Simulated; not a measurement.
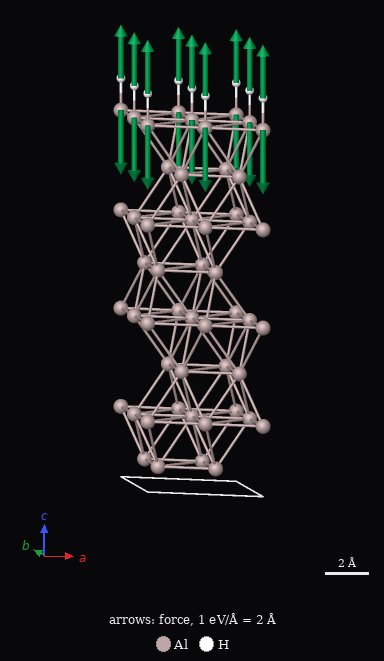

Starting geometry of a slab of composition Al₈H (cut from the P6_3/mmc phase) with the computed forces as green arrows. The picture is a ball-and-stick view of the 2 × 2 repeat of the cell, outlined in the plane, without the vacuum, seen slightly off an axis.

Case: H put at a top Al site. The slab is the (0 0 1) face of Al with H on it. 4 atoms are held fixed.

Theory: DFT PBEsol, scalar-relativistic, plane waves, PAW. (plane-wave cutoff 420 eV; k-point mesh 12 × 12 × 1; occupations gaussian; smearing width 0.1 eV; no spin polarisation; dipole correction; atoms relaxed in a fixed cell; force threshold 0.03 eV/Å; at most 70 steps)

What follows when this structure is relaxed?

It isn't relaxed: the largest force vector, on an Al atom, is 1.52 eV/Å. The final displacements follow the starting forces only in part (cosine between the two patterns 0.38). The energy falls by 71.8 meV per cell of the calculation in 3 geometry steps. The largest force component left free by the constraints goes from 1.5 to 0.0019 eV/Å. The largest move is that of an Al atom, 0.16 Å along the normal (−c). By element the largest moves are Al 0.16 Å, H 0.07 Å. The cell stays as it was. Some distances before and after: Al–Al 2.887 → 2.795 Å, Al–H 1.520 → 1.612 Å, Al–Al 2.857 → 2.836 Å, Al–Al 2.833 → 2.814 Å. The run took 30 s on 2 threads of Intel(R) Xeon(R) Processor @ 2.70GHz, on a shared host, peak memory 0.49 GiB.

Limits of the set-up: the periodic images lie only 2.8 Å apart, so the values are limited by the cell's size.
